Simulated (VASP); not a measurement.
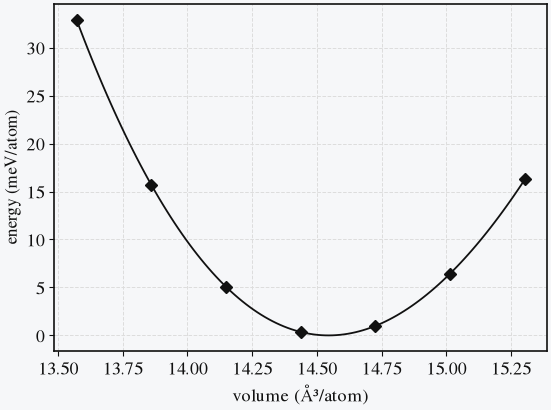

The plot gives the computed energy against volume for HoN, space group Fm-3m (No. 225).

Starting cell:
```xyz
2
Lattice="0.0000 2.4350 2.4350 2.4350 0.0000 2.4350 2.4350 2.4350 0.0000" Properties=species:S:1:pos:R:3 pbc="T T T"
Ho    0.0000    0.0000    0.0000
N     2.4350    2.4350    2.4350
```

Method: plane-wave DFT, collinear spins; energies at scaled volumes of the given cell, shape and fractions fixed, counted from the fit's minimum, third-order Birch-Murnaghan fit (VASP 6.6.1). Level: PBE, collinear spin.

k mesh 9×9×9; occupations Fermi–Dirac; smearing width 0.05 eV; potentials VASP PAW PBE potentials, recommended; wave cutoff 520 eV.

This calculation gives: equilibrium volume 14.54 Å³/atom and bulk modulus 144 GPa.

Now Ho is replaced by Tb on all its sites, which gives TbN in the same structure. What happens?

The equilibrium volume rises from 14.54 to 14.80 Å³/atom (+1.8 %) and the bulk modulus hardly changes (144 and 142 GPa).

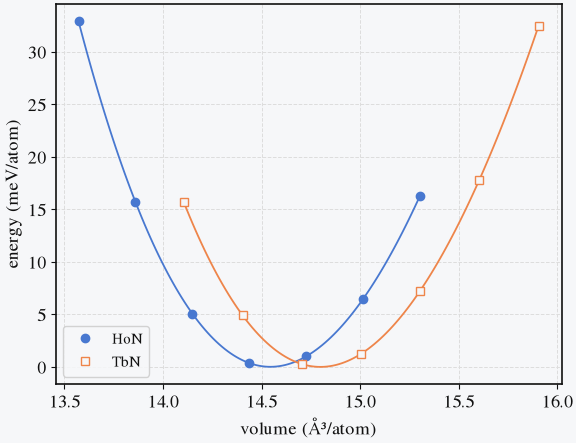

The two results together.

For both, limits of the calculation: may lie on a higher state.

V0 and the bulk modulus come from third-order Birch–Murnaghan fits.

Wall times with 2 atoms in the input: PBE single point (2 runs), 3 to 3.9 min each; PBE equation of state (14 runs), 3 to 30 min each. They ran on one MPI rank of Intel Xeon Platinum 8488C (Sapphire Rapids). Launch command: `mpirun -np 1 vasp_std > vasp.out`. The times give a sense of scale, and aren't a controlled comparison. The hosts were shared with other jobs.
